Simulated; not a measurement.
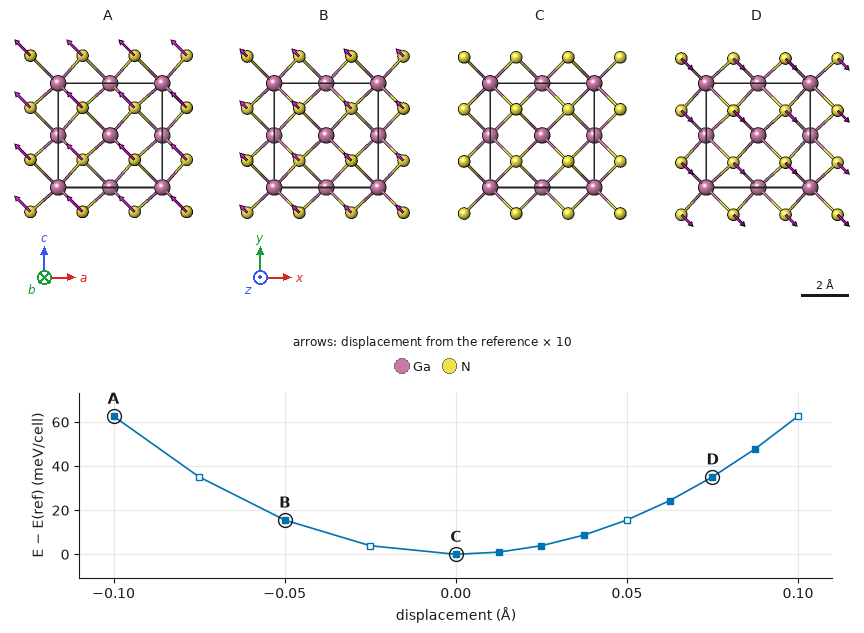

Solid GaN (F-43m): the whole N sublattice is shifted rigidly, along Cartesian [1 -1 0], all else fixed. The lettered frames are marked on the plot. Hollow markers are points alike by symmetry, not computed again. A ball-and-stick model of the conventional cell (4 times the calculation's cell), seen along the b axis. Purple arrows: displacements from the reference. Lengths and directions refer to the drawn axes.

Theory: DFT PBE, scalar-relativistic, plane waves, PAW. Settings: plane-wave cutoff 420 eV; k-point mesh 10 × 10 × 10; occupations gaussian; smearing width 0.05 eV; no spin polarisation. Energies (free energies at the smearing named) are counted from the cell as listed in its source, which wasn't relaxed.

Read off the main features of the energy profile.

Answer. The lowest computed point lies at the displacement 0.00 Å (0.0 meV/cell). A fit over the points gives a curvature at zero of about 12 eV/Å² per cell. The well is symmetric. At the highest point the shortest interatomic distance is 1.87 Å, against 1.95 Å in the reference. The distortion takes the space group from F-43m to Cm.

Timing: 9 of the runs behind this (PBE single point; inputs of 2 atoms) took 1.1 to 3.6 s of wall time each (median 3.5 s), on one thread of Intel Xeon 6975P-C (Granite Rapids). The hosts were shared, so the times are rough. The program was a development build.
